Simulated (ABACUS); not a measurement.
**Run report: AgBr, geometry relaxation (part 3 of 3)**

AgBr (Fm-3m, 2 atoms in the cell); Kohn-Sham DFT of a periodic cell, PBE, PseudoDojo NC SR 0.4.1 PBE standard, no spin polarisation (ABACUS 3.10.1); cutoff 1360.57 eV, 7×7×7 k-mesh, fermi-dirac of 0.05 eV. The structure derives from an entry of the Crystallography Open Database. The settings are looser than a standard set-up, so the numbers are not reference values.

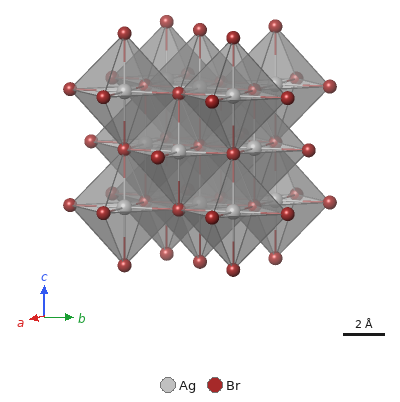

**Figure 1.** The starting structure (polyhedral view of the cell 4 times as large as that of the calculation, set on its symmetry axes, seen slightly off an axis; polyhedra are completed across the faces of the cell).

**Input file**
```python
"""Relaxation by an ASE optimiser with ABACUS as a small file-based calculator."""
import re
import subprocess
import spglib
from ase import Atoms
import numpy as np
from ase.calculators.calculator import Calculator, all_changes
from ase.filters import FrechetCellFilter
from ase.io import read
from ase.optimize import FIRE
from ase.stress import full_3x3_to_voigt_6_stress
from ase.units import Bohr, GPa

atoms = read("AgBr.cif")
cell, frac, numbers = spglib.standardize_cell((atoms.cell[:], atoms.get_scaled_positions(), atoms.numbers), to_primitive=True, symprec=1e-4)
atoms = Atoms(numbers=numbers, cell=cell, scaled_positions=frac, pbc=True)  # the primitive cell
atoms = atoms[(-atoms.numbers).argsort(kind="stable")]  # ABACUS lists atoms element by element
pseudo = {'Ag': 'Ag.upf', 'Br': 'Br.upf'}
orbital = {'Ag': 'Ag_confined-atom_7au_2s1p1d.orb', 'Br': 'Br_confined-atom_7au_1s1p.orb'}
magmoms = None
kmesh = [7, 7, 7]
params = {
    'suffix': 'AgBr',
    'calculation': 'scf',
    'basis_type': 'lcao',
    'pseudo_dir': './',
    'orbital_dir': './',
    'symmetry': 1,
    'dft_functional': 'pbe',
    'ecutwfc': 100,
    'pseudo_rcut': 10,
    'nspin': 1,
    'nbands': 14,
    'ks_solver': 'genelpa',
    'smearing_method': 'fd',
    'smearing_sigma': 0.00367493,
    'scf_thr': 1e-07,
    'scf_nmax': 100,
    'mixing_type': 'broyden',
    'mixing_beta': 0.7,
    'cal_force': 1,
    'cal_stress': 1,
    'out_mul': 1,
}


def write_input(atoms):
    symbols = atoms.get_chemical_symbols()
    elements = list(dict.fromkeys(symbols))
    lines = ["ATOMIC_SPECIES"] + [f"{e} {atoms.get_masses()[symbols.index(e)]:.4f} {pseudo[e]}" for e in elements]
    if orbital:
        lines += ["", "NUMERICAL_ORBITAL"] + [orbital[e] for e in elements]
    lines += ["", "LATTICE_CONSTANT", f"{1 / Bohr:.10f}", "", "LATTICE_VECTORS"]
    lines += [" ".join(f"{x:.10f}" for x in v) for v in atoms.cell]
    lines += ["", "ATOMIC_POSITIONS", "Direct"]
    for e in elements:
        lines += ["", e, "0.0", str(symbols.count(e))]
        for i, p in enumerate(atoms.get_scaled_positions(wrap=False)):
            if symbols[i] == e:
                mag = "" if magmoms is None else " mag " + " ".join(str(x) for x in (magmoms[i] if isinstance(magmoms[i], list) else [magmoms[i]]))
                lines.append(" ".join(f"{x:.10f}" for x in p) + " 1 1 1" + mag)
    open("STRU", "w").write("\n".join(lines) + "\n")
    open("KPT", "w").write("K_POINTS\n0\nGamma\n%d %d %d 0 0 0\n" % tuple(kmesh))
    open("INPUT", "w").write("INPUT_PARAMETERS\n" + "".join(f"{k:<20s}{v}\n" for k, v in params.items()))


class Abacus(Calculator):
    implemented_properties = ["energy", "free_energy", "forces", "stress"]

    def calculate(self, atoms=None, properties=("energy",), system_changes=all_changes):
        super().calculate(atoms, properties, system_changes)
        write_input(self.atoms)
        subprocess.run(['mpirun', '-np', '4', 'abacus'], check=True)
        log = open("OUT.AgBr/running_scf.log").read()
        if "charge density convergence is achieved" not in log:
            raise RuntimeError("SCF not converged")
        rows = lambda title, n: np.array([l.split()[-3:] for l in log.split(title)[-1].split("\n")[2:2 + n]], float)
        energy = float(re.findall(r"FINAL_ETOT_IS (\S+)", log)[-1])
        stress = -rows("TOTAL-STRESS", 3) / 10 * GPa  # ABACUS prints kbar, compression positive
        self.results = dict(energy=energy, free_energy=energy, forces=rows("TOTAL-FORCE", len(self.atoms)), stress=full_3x3_to_voigt_6_stress(stress))


atoms.calc = Abacus()
opt = FIRE(FrechetCellFilter(atoms), logfile="opt.log", trajectory="relax.traj")
print("optimiser converged:", opt.run(fmax=0.03, steps=60))
```

**File AgBr.cif**
```
data_AgBr
_cell_length_a 5.74030000
_cell_length_b 5.74030000
_cell_length_c 5.74030000
_cell_angle_alpha 90.00000000
_cell_angle_beta 90.00000000
_cell_angle_gamma 90.00000000
_space_group_name_H-M_alt 'Fm-3m'
_space_group_name_Hall '-F 4 2 3'
_space_group_IT_number 225
loop_
_space_group_symop_operation_xyz
'x,y,z'
'-x,-y,-z'
'-y,x,z'
'y,-x,-z'
'-x,-y,z'
'x,y,-z'
'y,-x,z'
'-y,x,-z'
'x,-y,-z'
'-x,y,z'
'-y,-x,-z'
'y,x,z'
'-x,y,-z'
'x,-y,z'
'y,x,-z'
'-y,-x,z'
'z,x,y'
'-z,-x,-y'
'z,-y,x'
'-z,y,-x'
'z,-x,-y'
'-z,x,y'
'z,y,-x'
'-z,-y,x'
'-z,x,-y'
'z,-x,y'
'-z,-y,-x'
'z,y,x'
'-z,-x,y'
'z,x,-y'
'-z,y,x'
'z,-y,-x'
'y,z,x'
'-y,-z,-x'
'x,z,-y'
'-x,-z,y'
'-y,z,-x'
'y,-z,x'
'-x,z,y'
'x,-z,-y'
'-y,-z,x'
'y,z,-x'
'-x,-z,-y'
'x,z,y'
'y,-z,-x'
'-y,z,x'
'x,-z,y'
'-x,z,-y'
'x,y+1/2,z+1/2'
'-x,-y+1/2,-z+1/2'
'-y,x+1/2,z+1/2'
'y,-x+1/2,-z+1/2'
'-x,-y+1/2,z+1/2'
'x,y+1/2,-z+1/2'
'y,-x+1/2,z+1/2'
'-y,x+1/2,-z+1/2'
'x,-y+1/2,-z+1/2'
'-x,y+1/2,z+1/2'
'-y,-x+1/2,-z+1/2'
'y,x+1/2,z+1/2'
'-x,y+1/2,-z+1/2'
'x,-y+1/2,z+1/2'
'y,x+1/2,-z+1/2'
'-y,-x+1/2,z+1/2'
'z,x+1/2,y+1/2'
'-z,-x+1/2,-y+1/2'
'z,-y+1/2,x+1/2'
'-z,y+1/2,-x+1/2'
'z,-x+1/2,-y+1/2'
'-z,x+1/2,y+1/2'
'z,y+1/2,-x+1/2'
'-z,-y+1/2,x+1/2'
'-z,x+1/2,-y+1/2'
'z,-x+1/2,y+1/2'
'-z,-y+1/2,-x+1/2'
'z,y+1/2,x+1/2'
'-z,-x+1/2,y+1/2'
'z,x+1/2,-y+1/2'
'-z,y+1/2,x+1/2'
'z,-y+1/2,-x+1/2'
'y,z+1/2,x+1/2'
'-y,-z+1/2,-x+1/2'
'x,z+1/2,-y+1/2'
'-x,-z+1/2,y+1/2'
'-y,z+1/2,-x+1/2'
'y,-z+1/2,x+1/2'
'-x,z+1/2,y+1/2'
'x,-z+1/2,-y+1/2'
'-y,-z+1/2,x+1/2'
'y,z+1/2,-x+1/2'
'-x,-z+1/2,-y+1/2'
'x,z+1/2,y+1/2'
'y,-z+1/2,-x+1/2'
'-y,z+1/2,x+1/2'
'x,-z+1/2,y+1/2'
'-x,z+1/2,-y+1/2'
'x+1/2,y,z+1/2'
'-x+1/2,-y,-z+1/2'
'-y+1/2,x,z+1/2'
'y+1/2,-x,-z+1/2'
'-x+1/2,-y,z+1/2'
'x+1/2,y,-z+1/2'
'y+1/2,-x,z+1/2'
'-y+1/2,x,-z+1/2'
'x+1/2,-y,-z+1/2'
'-x+1/2,y,z+1/2'
'-y+1/2,-x,-z+1/2'
'y+1/2,x,z+1/2'
'-x+1/2,y,-z+1/2'
'x+1/2,-y,z+1/2'
'y+1/2,x,-z+1/2'
'-y+1/2,-x,z+1/2'
'z+1/2,x,y+1/2'
'-z+1/2,-x,-y+1/2'
'z+1/2,-y,x+1/2'
'-z+1/2,y,-x+1/2'
'z+1/2,-x,-y+1/2'
'-z+1/2,x,y+1/2'
'z+1/2,y,-x+1/2'
'-z+1/2,-y,x+1/2'
'-z+1/2,x,-y+1/2'
'z+1/2,-x,y+1/2'
'-z+1/2,-y,-x+1/2'
'z+1/2,y,x+1/2'
'-z+1/2,-x,y+1/2'
'z+1/2,x,-y+1/2'
'-z+1/2,y,x+1/2'
'z+1/2,-y,-x+1/2'
'y+1/2,z,x+1/2'
'-y+1/2,-z,-x+1/2'
'x+1/2,z,-y+1/2'
'-x+1/2,-z,y+1/2'
'-y+1/2,z,-x+1/2'
'y+1/2,-z,x+1/2'
'-x+1/2,z,y+1/2'
'x+1/2,-z,-y+1/2'
'-y+1/2,-z,x+1/2'
'y+1/2,z,-x+1/2'
'-x+1/2,-z,-y+1/2'
'x+1/2,z,y+1/2'
'y+1/2,-z,-x+1/2'
'-y+1/2,z,x+1/2'
'x+1/2,-z,y+1/2'
'-x+1/2,z,-y+1/2'
'x+1/2,y+1/2,z'
'-x+1/2,-y+1/2,-z'
'-y+1/2,x+1/2,z'
'y+1/2,-x+1/2,-z'
'-x+1/2,-y+1/2,z'
'x+1/2,y+1/2,-z'
'y+1/2,-x+1/2,z'
'-y+1/2,x+1/2,-z'
'x+1/2,-y+1/2,-z'
'-x+1/2,y+1/2,z'
'-y+1/2,-x+1/2,-z'
'y+1/2,x+1/2,z'
'-x+1/2,y+1/2,-z'
'x+1/2,-y+1/2,z'
'y+1/2,x+1/2,-z'
'-y+1/2,-x+1/2,z'
'z+1/2,x+1/2,y'
'-z+1/2,-x+1/2,-y'
'z+1/2,-y+1/2,x'
'-z+1/2,y+1/2,-x'
'z+1/2,-x+1/2,-y'
'-z+1/2,x+1/2,y'
'z+1/2,y+1/2,-x'
'-z+1/2,-y+1/2,x'
'-z+1/2,x+1/2,-y'
'z+1/2,-x+1/2,y'
'-z+1/2,-y+1/2,-x'
'z+1/2,y+1/2,x'
'-z+1/2,-x+1/2,y'
'z+1/2,x+1/2,-y'
'-z+1/2,y+1/2,x'
'z+1/2,-y+1/2,-x'
'y+1/2,z+1/2,x'
'-y+1/2,-z+1/2,-x'
'x+1/2,z+1/2,-y'
'-x+1/2,-z+1/2,y'
'-y+1/2,z+1/2,-x'
'y+1/2,-z+1/2,x'
'-x+1/2,z+1/2,y'
'x+1/2,-z+1/2,-y'
'-y+1/2,-z+1/2,x'
'y+1/2,z+1/2,-x'
'-x+1/2,-z+1/2,-y'
'x+1/2,z+1/2,y'
'y+1/2,-z+1/2,-x'
'-y+1/2,z+1/2,x'
'x+1/2,-z+1/2,y'
'-x+1/2,z+1/2,-y'
loop_
_atom_site_label
_atom_site_type_symbol
_atom_site_symmetry_multiplicity
_atom_site_Wyckoff_symbol
_atom_site_fract_x
_atom_site_fract_y
_atom_site_fract_z
_atom_site_occupancy
Ag1 Ag 4 a 0.0000000000 0.0000000000 0.0000000000 1
Br1 Br 4 b 0.5000000000 0.0000000000 0.0000000000 1
```

**File INPUT**
```
INPUT_PARAMETERS
suffix              AgBr
calculation         scf
basis_type          lcao
pseudo_dir          ./
orbital_dir         ./
symmetry            1
dft_functional      pbe
ecutwfc             100
pseudo_rcut         10
nspin               1
nbands              14
ks_solver           genelpa
smearing_method     fd
smearing_sigma      0.00367493
scf_thr             1e-07
scf_nmax            100
mixing_type         broyden
mixing_beta         0.7
cal_force           1
cal_stress          1
out_mul             1
```

**File STRU**
```
ATOMIC_SPECIES
Ag 107.8682 Ag.upf
Br 79.9040 Br.upf

NUMERICAL_ORBITAL
Ag_confined-atom_7au_2s1p1d.orb
Br_confined-atom_7au_1s1p.orb

LATTICE_CONSTANT
1.8897261258

LATTICE_VECTORS
0.0000000000 3.0213689118 3.0213689118
3.0213689118 -0.0000000000 3.0213689118
3.0213689118 3.0213689118 -0.0000000000

ATOMIC_POSITIONS
Direct

Ag
0.0
1
0.0000000000 0.0000000000 -0.0000000000 1 1 1

Br
0.0
1
0.5000000000 0.5000000000 0.5000000000 1 1 1
```

**File KPT**
```
K_POINTS
0
Gamma
7 7 7 0 0 0
```

Launch command:
```bash
OMP_NUM_THREADS=1 python run_abacus.py > log
```

**Summary**

| quantity | value |
| --- | --- |
| outcome | converged |
| space group (tolerance 0.01 Å) | Fm-3m (225) |
| electrons treated | 26 |
| free energy | −4645.8788 eV |
| Fermi energy | 6.739 eV |
| gap on the k-point mesh | 0.43 eV |
| pressure | 0.12 GPa |
| final volume | 55.16 Å³ |
| largest force (length of the vector) at the end | under 0.001 eV/Å |
| final cell | a = 4.273 Å, b = 4.273 Å, c = 4.273 Å, α = 60.00°, β = 60.00°, γ = 60.00° |
| hardware | 4 threads of Intel Xeon (Sapphire Rapids), 16 GiB of memory available, shared host |
| wall time | 29 s (CPU time 1.8 min) |
| peak memory | 0.36 GiB |

The settings depart from the standard set-up of this series, which can bear on the numbers. Points of doubt noted for this run: home made orbitals.
